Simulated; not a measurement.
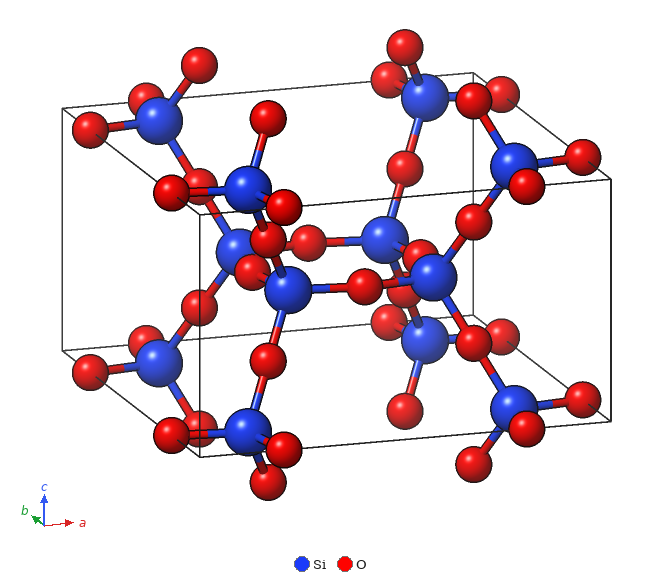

Ball-and-stick representation of a periodic structure, projected slightly off an axis. The lines enclose the conventional unit cell; boundary atoms appear with their images. Some atoms of the next cells are drawn as well.

SiO$_{2}$, space group I4/mmm (No. 139), a = 9.12 Å, b = 9.12 Å, c = 5.28 Å, α = 90.00°, β = 90.00°, γ = 90.00°.

Computed with DFT LDA, scalar-relativistic, plane waves, PAW. Settings: wavefunction cutoff 420 eV, k-points about 0.23 Å⁻¹ apart, Gaussian smearing of 0.02 eV, no spin polarisation.

> What is the band gap, if any?

An insulator at this level, with a gap of 5.18 eV on the k-mesh (the true edges may lie between mesh points, so the gap can be somewhat smaller).

Origin of the cell: a structure listed in the Materials Project. It was relaxed at fixed volume with the program, DFT LDA, scalar-relativistic, plane waves, PAW.

At this level of theory the run's own cell isn't at rest (stretched, at -7 GPa), so its distances can differ from those at equilibrium, the more so the softer the solid.

The LDA fixed-volume relaxation behind this (12 atoms in its input) needed 30 s on 2 threads of Arm Neoverse V2, with a peak memory of 0.55 GiB. The command was `dft run input.yaml --threads 2 --pin off --max-ram 5120MiB --backend cpu --events-out ev --progress --plain --runs-dir out`. The host was shared with other jobs. The program was a development build.
